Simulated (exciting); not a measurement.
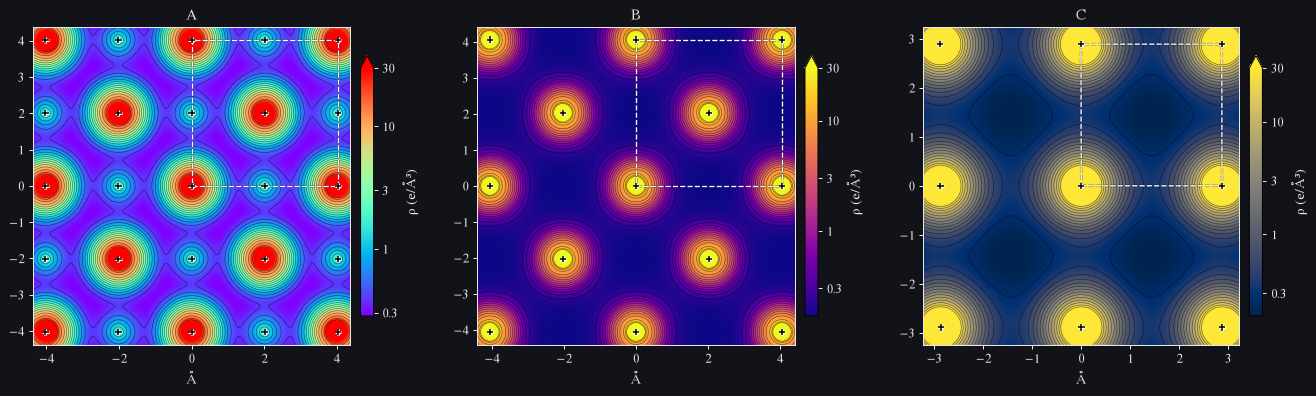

The total electron density of 3 systems, each on a plane through atoms (crosses mark nuclei in the plane).

Computed with Kohn-Sham DFT of a periodic cell, PBEsol, all-electron LAPW+lo, shipped species files in exciting.

System 1: HRh, the (001) plane of the conventional cell. Space group Fm-3m; a structure from a database of computed crystals, not necessarily the ambient phase.

```
Rh H
1.0
     4.02496    0.00000    0.00000
     0.00000    4.02496    0.00000
     0.00000    0.00000    4.02496
Rh H
4 4
Direct
  0.00000 0.00000 0.00000
  0.50000 0.50000 0.00000
  0.50000 0.00000 0.50000
  0.00000 0.50000 0.50000
  0.50000 0.00000 0.00000
  0.00000 0.50000 0.00000
  0.00000 0.00000 0.50000
  0.50000 0.50000 0.50000
```

System 2: W, the (100) plane of the standardised cell. Space group P-1.

```
CELL_PARAMETERS angstrom
-2.00586 4.00539 2.03100
2.02971 0.01106 2.03272
2.04222 0.02530 -2.04523
ATOMIC_POSITIONS crystal
W 0.00000 0.99861 0.00000
W 0.50000 0.49861 0.00000
```

System 3: Ti, the (010) plane of the conventional cell. Space group Fm-3m.

```cif
data_structure
_symmetry_space_group_name_H-M 'P 1'
_symmetry_Int_Tables_number 1
_cell_length_a 4.0600
_cell_length_b 4.0600
_cell_length_c 4.0600
_cell_angle_alpha 90.000
_cell_angle_beta 90.000
_cell_angle_gamma 90.000
_cell_volume 66.92
loop_
_atom_site_label
_atom_site_type_symbol
_atom_site_fract_x
_atom_site_fract_y
_atom_site_fract_z
_atom_site_occupancy
Ti1 Ti 0.00000 0.00000 0.00000 1
Ti2 Ti 0.00000 0.50000 0.50000 1
Ti3 Ti 0.50000 0.50000 0.00000 1
Ti4 Ti 0.50000 0.00000 0.50000 1
```

Q: Which map belongs to which system?

A: Panel A is system 1, HRh: the plane holds Rh and H. Rh–H (2.01 Å): the density is about 0.69 e/Å³ at the midpoint. Panel B is system 3, Ti: the plane holds Ti. Ti–Ti (2.87 Å): the density is about 0.2 e/Å³ at the midpoint. Panel C is system 2, W: the plane holds W. W–W (2.89 Å): ρ at the midpoint is about 0.33 e/Å³.

Cost: 3 timed runs behind this (PBEsol single point) needed 24 s to 6.8 min of wall time each, on one thread of various AMD EPYC and Intel Xeon processors. Launch command: `OMP_NUM_THREADS=1 exciting_smp`. The hosts were shared with other jobs, which can slow a run.
